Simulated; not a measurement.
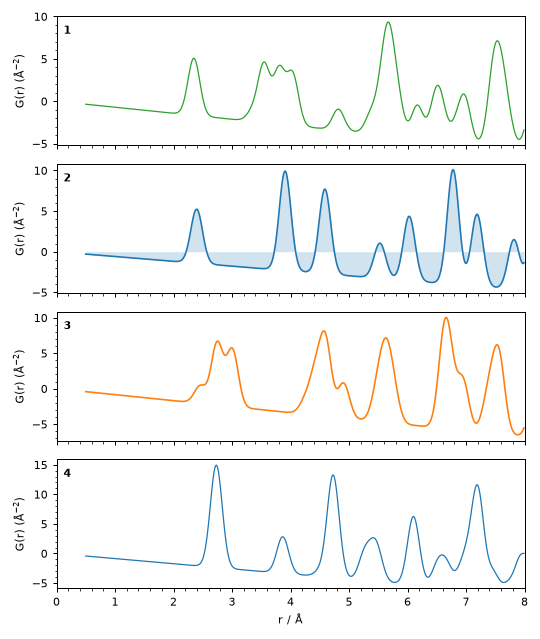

Simulated neutron pair distribution function, G(r) = R(r)/r − 4πρ₀r, summed over the atomic distances of the structure with each pair weighted by the product of the tabulated coherent neutron scattering lengths (natural isotope mix where the element has one); every distance is a Gaussian of σ = 0.10 Å. There is no Q-range truncation.

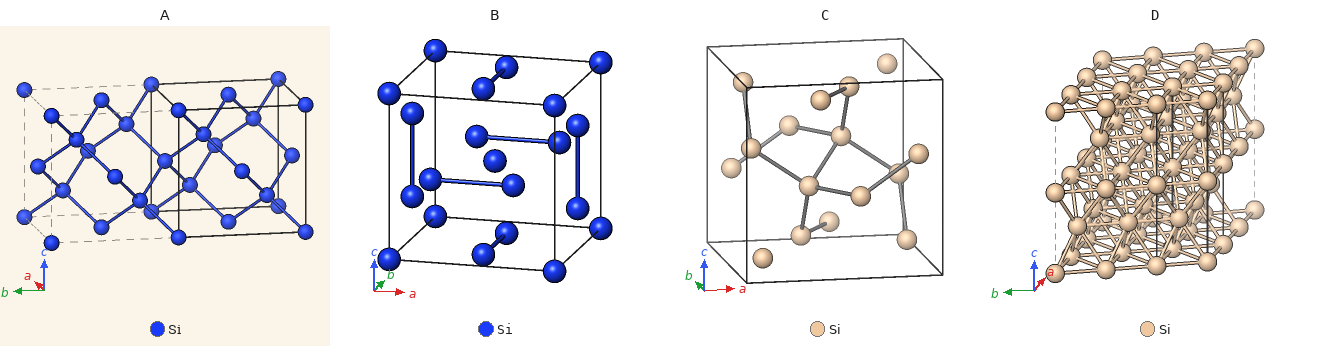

Candidate structures:

A. Si, a = 5.533 Å, b = 5.533 Å, c = 5.533 Å, α = 90.00°, β = 90.00°, γ = 90.00°, Fd-3m

B. Si, a = 4.915 Å, b = 4.915 Å, c = 4.915 Å, α = 90.00°, β = 90.00°, γ = 90.00°, Pm-3n

C. Si, a = 6.567 Å, b = 6.567 Å, c = 6.567 Å, α = 90.00°, β = 90.00°, γ = 90.00°, Ia-3

D. Si, a = 2.719 Å, b = 2.719 Å, c = 9.020 Å, α = 90.00°, β = 90.00°, γ = 120.00°, P6_3/mmc

Origins: A, coordinates from a relaxation with DFT, BLYP, plane waves (420 eV) with PAW, scalar-relativistic; B, the input geometry of an electronic-structure calculation (not necessarily at equilibrium); the starting structure was generated, so it need not be a known form of this composition; C, the geometry relaxed with DFT, LDA (PW92), plane waves (420 eV) with PAW, scalar-relativistic; D, the end point of a relaxation with DFT, PBE, plane waves (420 eV) with PAW, scalar-relativistic; the starting structure was generated, so it need not be a known form of this composition.

### Match each curve to its structure.

curve 1 is C (Si, first clear peaks at 2.35 Å (Si–Si) and 3.55 Å (Si–Si)); curve 2 is A (Si, first clear peaks at 2.40 Å (Si–Si) and 3.91 Å (Si–Si)); curve 3 is B (Si, first clear peaks at 2.76 Å (Si–Si) and 2.99 Å (Si–Si)); curve 4 is D (Si, first clear peaks at 2.73 Å (Si–Si) and 3.87 Å (Si–Si)).

Cost: 4 timed runs behind this (inputs of 2 to 8 atoms) needed 0.68 to 25 s of wall time each, on 1 to 4 threads (processor not recorded). Among them: BLYP relaxation (2 atoms), 0.68 s on 4 threads; PBE relaxation (4 atoms), 25 s on one thread. This isn't a like-for-like benchmark. The program was a development build.
